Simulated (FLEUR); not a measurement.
**GaP: 5 runs along one coordinate**

System: GaP (F-43m, 2 atoms in the cell).
Method: Kohn-Sham DFT of a periodic cell, LDA, all-electron, no spin polarisation (FLEUR MaX-R8.1 (later development tree)).

The 5 runs differ only in the geometry, by an even scaling of the cell at fixed fractional positions. The structure derives from an entry of the Crystallography Open Database.

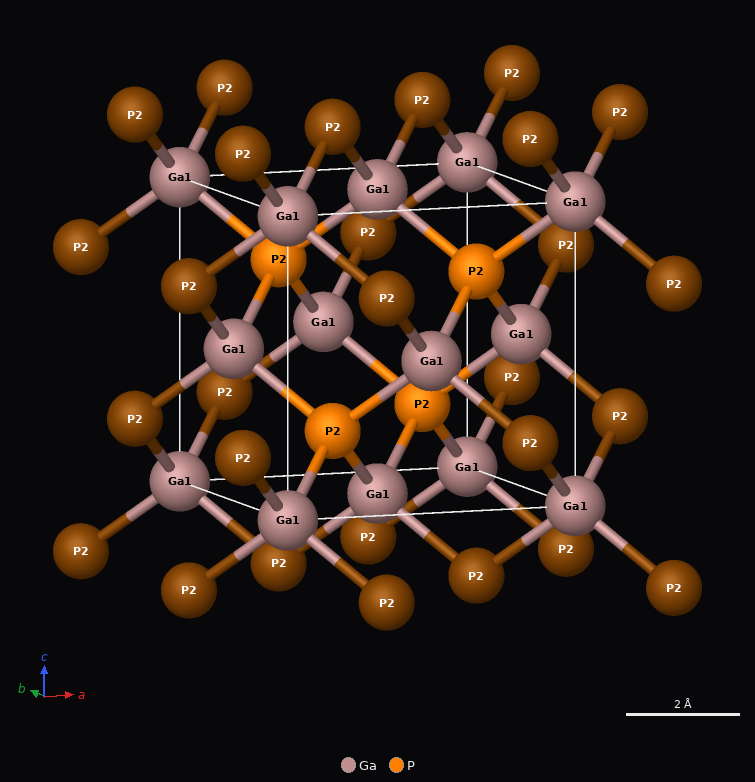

Figure 1. The structure of run 3 (ball-and-stick view of the cell 4 times as large as that of the calculation, set on its symmetry axes, seen slightly off an axis; neighbours outside the cell are drawn fainter; atoms are numbered from 1 in the order of the input). An atom can appear more than once, as a periodic image.

## Input of run 3
```
<?xml version="1.0" encoding="UTF-8" standalone="no"?>
<fleurInput fleurInputVersion="0.39">
   <comment>
      GaP                                                                                                 
   </comment>
   <calculationSetup>
      <cutoffs Kmax="5.21" Gmax="16.2" GmaxXC="16.2" numbands="0"/>
      <scfLoop itmax="60" minDistance="0.00001" maxIterBroyd="15" imix="Anderson" alpha="0.05" precondParam="0.0" spinf="2.0" sdNocoIR="T"/>
      <coreElectrons ctail="T" frcor="F" kcrel="0" coretail_lmax="0"/>
      <xcFunctional name="vwn" relativisticCorrections="F"/>
      <magnetism jspins="1"/>
      <soc l_soc="F" theta="0.0" phi="0.0" spav="F"/>
      <expertModes spex="0" secvar="F"/>
      <geometryOptimization l_f="F" forcealpha="1.0" forcemix="BFGS" epsdisp="0.00001" epsforce="0.00001"/>
      <ldaU l_linMix="F" mixParam="0.05" spinf="1.0"/>
   </calculationSetup>
   <cell>
      <bzIntegration valenceElectrons="32.0" mode="hist" fermiSmearingEnergy="0.00183747">
         <kPointListSelection listName="default-1"/>
         <!-- k-points included here -->
         <xi:include xmlns:xi="http://www.w3.org/2001/XInclude" href="kpts.xml"> </xi:include>
      </bzIntegration>
      <!-- symmetry operations included here -->
      <xi:include xmlns:xi="http://www.w3.org/2001/XInclude" href="sym.xml"> </xi:include>
      <bulkLattice scale="1.0000000000">
         <bravaisMatrix>
            <row-1>    0.0000000000000000     5.1499761210661497     5.1499761210661497</row-1>
            <row-2>    5.1499761210661497     0.0000000000000000     5.1499761210661497</row-2>
            <row-3>    5.1499761210661497     5.1499761210661497     0.0000000000000000</row-3>
         </bravaisMatrix>
      </bulkLattice>
   </cell>
   <atomSpecies>
      <species name="Gallium (Ga)" element="Ga" atomicNumber="31">
         <mtSphere radius="2.13" gridPoints="725" logIncrement="0.017"/>
         <atomicCutoffs lmax="9" lnonsphr="9"/>
         <electronConfig flipSpins="F">
            <coreConfig>(1s1/2) (2s1/2) (2p1/2) (2p3/2)</coreConfig>
            <valenceConfig>(3s1/2) (3p1/2) (3p3/2) (4s1/2) (3d3/2) (3d5/2) (4p1/2) (4p3/2)</valenceConfig>
            <stateOccupation state="(4p1/2)" spinUp="0.166667" spinDown="0.166667"/>
            <stateOccupation state="(4p3/2)" spinUp="0.333333" spinDown="0.333333"/>
         </electronConfig>
         <energyParameters s="4" p="4" d="3" f="4"/>
         <lo type="SCLO" l="0" n="3" eDeriv="0"/>
         <lo type="SCLO" l="1" n="3" eDeriv="0"/>
         <lo type="SCLO" l="1" n="3" eDeriv="1"/>
         <lo type="HELO" l="2" n="4" eDeriv="0"/>
         <lo type="HELO" l="2" n="4" eDeriv="1"/>
         <lo type="SCLO" l="3" n="4" eDeriv="2"/>
      </species>
      <species name="Phosphorous (P)" element="P" atomicNumber="15">
         <mtSphere radius="1.88" gridPoints="641" logIncrement="0.018"/>
         <atomicCutoffs lmax="8" lnonsphr="8"/>
         <electronConfig flipSpins="F">
            <coreConfig>(1s1/2) (2s1/2)</coreConfig>
            <valenceConfig>(2p1/2) (2p3/2) (3s1/2) (3p1/2) (3p3/2)</valenceConfig>
            <stateOccupation state="(3p1/2)" spinUp="0.500000" spinDown="0.500000"/>
            <stateOccupation state="(3p3/2)" spinUp="1.000000" spinDown="1.000000"/>
         </electronConfig>
         <energyParameters s="3" p="3" d="3" f="4"/>
         <lo type="SCLO" l="1" n="2" eDeriv="0"/>
         <lo type="SCLO" l="0" n="3" eDeriv="2"/>
         <lo type="SCLO" l="2" n="3" eDeriv="2"/>
         <lo type="SCLO" l="3" n="4" eDeriv="2"/>
      </species>
   </atomSpecies>
   <atomGroups>
      <atomGroup species="Gallium (Ga)">
         <relPos label="                   1">.0000000000 .0000000000 .0000000000</relPos>
         <force calculate="T" relaxXYZ="TTT"/>
      </atomGroup>
      <atomGroup species="Phosphorous (P)">
         <relPos label="                   2">-1.000/4.000 -1.000/4.000 -1.000/4.000</relPos>
         <force calculate="T" relaxXYZ="TTT"/>
      </atomGroup>
   </atomGroups>
   <output dos="F" band="F" slice="F">
      <checks vchk="F" cdinf="F"/>
      <bandDOS minEnergy="-.5*Htr" maxEnergy="0.5*Htr" sigma="0.015" storeEVData="T"/>
      <vacuumDOS vacdos="F" integ="F" star="F" nstars="0" locx1="0.0" locy1="0.0" locx2="0.0" locy2="0.0" nstm="0" tworkf="0.0"/>
      <unfoldingBand unfoldBand="F" supercellX="1" supercellY="1" supercellZ="1"/>
      <plotting iplot="0" polar="F">
         <plot TwoD="T" vec1="  1.0  0.0  0.0" vec2="  0.0  1.0  0.0" vec3="  0.0  0.0  1.0" zero="  0.0  0.0  0.0" file="plot"/>
      </plotting>
      <chargeDensitySlicing numkpt="0" minEigenval="0.0" maxEigenval="0.0" nnne="0" pallst="F"/>
      <specialOutput eonly="F"/>
      <moessbauerParams electricFieldGradient="T" isomerShift="T" coreHyperfine="T" valenceHyperfine="T"/>
      <magneticCircularDichroism mcd="F" energyLo="-10.0" energyUp="0.0"/>
   </output>
  <!-- We include the file relax.xml here to enable relaxations (see documentation) -->
  <xi:include xmlns:xi="http://www.w3.org/2001/XInclude" href="relax.xml"> <xi:fallback/> </xi:include>
</fleurInput>
```

Command:
```bash
inpgen -f crystal.txt -profile fastHighL; fleur_MPI
```

Lattice vectors (Å) and fractional positions of run 3:
```
   0.000000    2.725250    2.725250
   2.725250    0.000000    2.725250
   2.725250    2.725250    0.000000
Ga  0.000000  0.000000  0.000000
P   0.750000  0.750000  0.750000
```

Run 4 has the same physical settings and fractional positions; its lattice vectors (Å) are:
```
   0.000000    2.761113    2.761113
   2.761113    0.000000    2.761113
   2.761113    2.761113    0.000000
```

## Results, with one run withheld

```csv
run,volume per atom (Å³),"free energy per atom, from the lowest run given (meV)",gap on the mesh (eV)
1,19.026,4.31,1.37
2,19.431,0.00,1.42
3,20.240,5.62,1.49
4,21.050,?,?
5,21.455,42.49,1.13
```

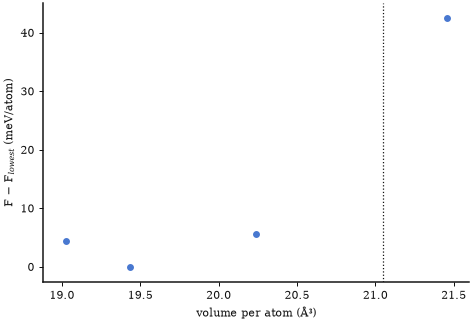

Figure 2. Free energy per atom of the runs given; the dotted line marks run 4.

What should run 4 give?

A quadratic polynomial in V^(−2/3) (the Birch–Murnaghan form), fitted to the 4 runs given, misses them by at most 0.05 meV per atom. With x = V^(−2/3) − 0.13571 Å⁻², it reads F = 2.1859 − 2511.9 x + 6.4443e+05 x² (meV per atom). At run 4 it gives 26.88 meV per atom, and the run itself gives 26.96. The fit has its minimum at 19.579 Å³ per atom, where V d²F/dV² gives 88.8 GPa: the bulk modulus at this level, since symmetry fixes the shape and the positions. The gap on the mesh lies between 1.13 eV (run 5) and 1.49 eV (run 3); run 4 has 1.29 eV. These are gaps of this functional on this mesh, which can miss the band edges; they aren't the measured gap.

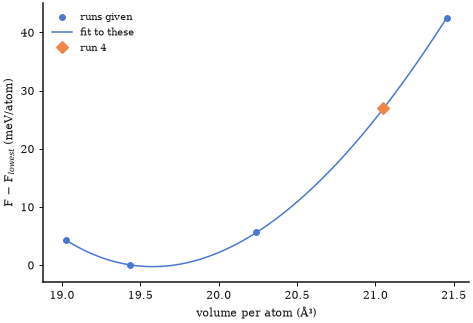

Figure 3. The fit and the withheld run.

## Output (run 4)
```
Welcome to FLEUR        (www.flapw.de)
      MaX-Release 8.1          (www.max-centre.eu)

 ========== k-point set info ==========
 Selected k-point list: default-1
 k-point list type: mesh
 8 x 8 x 8
 Number of k points: 29

 ------------Calculation Setup---------------------------
 Number of MPI-tasks      :            1
 Number of PE/node        :            1
 Number of OMP-threads    :            1
 Most efficient MPI parallelization for:
           1          29
 Additional eigenvalue parallelization possible
 Number of basis functions:          784
 Approximate size of matrices (H+S) per k-point:         0.018 GB
 --------------------------------------------------------

 Iteration:     1   Distance:       7.70281518 me/bohr^3

 Iteration:     2   Distance:       7.02095527 me/bohr^3

 Iteration:     3   Distance:       3.87608154 me/bohr^3

 Iteration:     4   Distance:       1.13258266 me/bohr^3

 Iteration:     5   Distance:       0.91131253 me/bohr^3

 Iteration:     6   Distance:       0.23309885 me/bohr^3

 Iteration:     7   Distance:       0.05129898 me/bohr^3

 Iteration:     8   Distance:       0.02647777 me/bohr^3

 Iteration:     9   Distance:       0.00253346 me/bohr^3

 Iteration:    10   Distance:       0.00255911 me/bohr^3

 Iteration:    11   Distance:       0.00029104 me/bohr^3

 Iteration:    12   Distance:       0.00022745 me/bohr^3

 Iteration:    13   Distance:       0.00009266 me/bohr^3

 Iteration:    14   Distance:       0.00000327 me/bohr^3

 ********************************************************************
 Run finished successfully
 Stop message:
   all done
 ********************************************************************
```

Timing: 5 timed runs behind this (LDA equation of state; inputs of 2 atoms) took 4.4 to 5.3 min of wall time each (median 5.1 min), on one thread of Intel Xeon at 2.5 GHz (Skylake/Cascade Lake). The hosts were shared with other jobs, which can slow a run.
